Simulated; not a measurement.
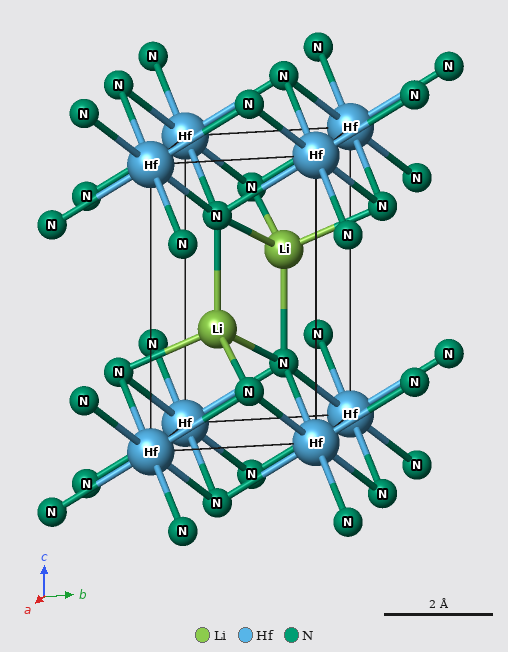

Reference structure: solid Li2HfN2 (built on the database structure type) at its r2SCAN-relaxed geometry. A ball-and-stick model of the cell of the calculation, seen slightly off an axis.

Theory: DFT, HSE06, plane waves, PAW. Settings: plane-wave cutoff 420 eV; k-point mesh 6 × 6 × 4; occupations fixed; no spin polarisation.

The variant: The cell is strained by −2.6 % along c and +5.2 % across it (volume +7.8 %). The atoms and the free axis were relaxed with r2SCAN under that strain, and this is a single point on that geometry.

### What is the effect?

Near-neighbour distances before and after: Li–N 2.068 → 2.162 Å, Hf–N 2.225 → 2.281 Å, Li–N 2.142 → 2.093 Å. The space group stays P-3m1 (No. 164). It costs 66.0 meV per atom. The pressure goes from −0.5 to −12.7 GPa. The principal stresses (compression positive) are −0.5 GPa along c and −18.9 GPa across it. The largest forces, 0.037 eV/Å, act on 2 N atoms of the calculation's cell. The band gap: 2.93 eV before, 3.17 eV after.

Drawn alike, the variant:

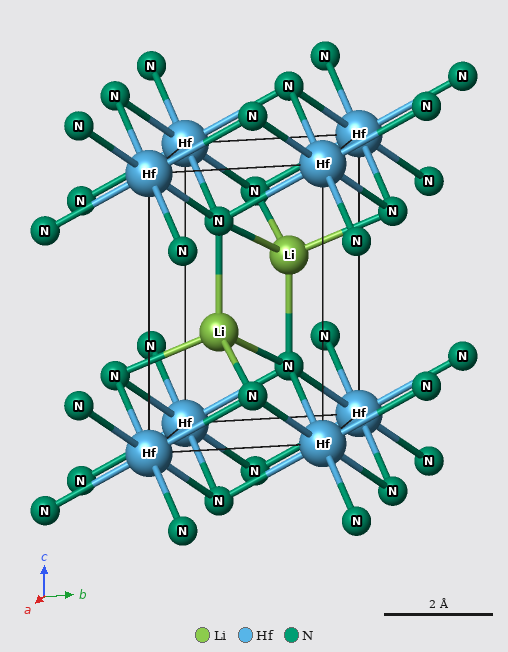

Timing: of two timed runs behind this (HSE06 single point; inputs of 5 atoms), the shorter took 51 s of wall time and the longer 57 s, on 4 threads of Arm Neoverse V1. Launch command: `dft run input.yaml --threads 4 --pin off --max-ram 4608MiB --backend cpu --events-out ev --progress --plain --runs-dir out`. The hosts were shared, and the program was a development build.
